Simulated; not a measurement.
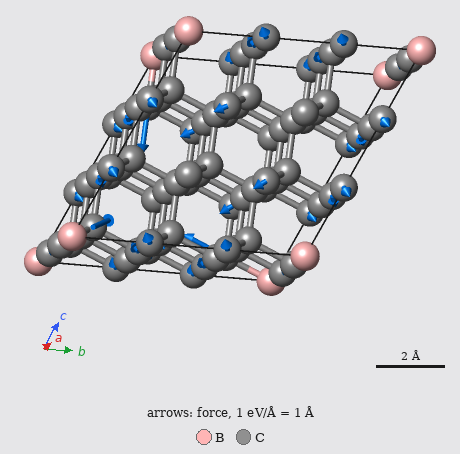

Starting geometry of a defect cell of composition BC$_{53}$ (cell charge −1) with the computed forces as blue arrows. Style: ball-and-stick. Shown: the cell of the calculation, from a free direction.

All numbers below come from DFT, PBE, plane-wave PAW, default files, scalar-relativistic. Set-up: plane-wave cutoff 420 eV; k-point mesh 3 × 3 × 3; occupations fermi dirac; smearing width 0.01 eV; no spin polarisation; atoms relaxed in a fixed cell; force threshold 0.03 eV/Å; at most 40 steps.

Question: What follows when this structure is relaxed?

Answer: It isn't relaxed: the largest force vector, on C atoms, is 1.47 eV/Å. The atoms end up moving mostly along the starting forces (cosine between the two patterns 0.98). After 2 accepted moves (3 points after the start) the energy has fallen by 0.129 eV per cell of the calculation. Largest force component: 0.85 eV/Å at the start, 0.02 eV/Å at the end. 1 step only repeated the SCF at the same geometry. The largest moves, 0.032 Å, are those of C atoms. B stays in place. The lattice vectors keep their values. Some distances before and after: B–C 1.544 → 1.576 Å, C–C 1.544 → 1.530 Å.

Limits of the set-up: the periodic images lie only 7.6 Å apart, so the values are limited by the cell's size; the cell is charged, on a uniform background, and energies carry no finite-size correction.

The run behind this (54 atoms in its input) needed 68 s of wall time on one thread of Arm Neoverse V2, with a peak memory of 0.72 GiB. The command was `dft run input.yaml --threads 1 --pin off --max-ram 3072MiB --backend cpu --events-out ev --progress --plain --runs-dir out`. The host was shared, and the program was a development build.
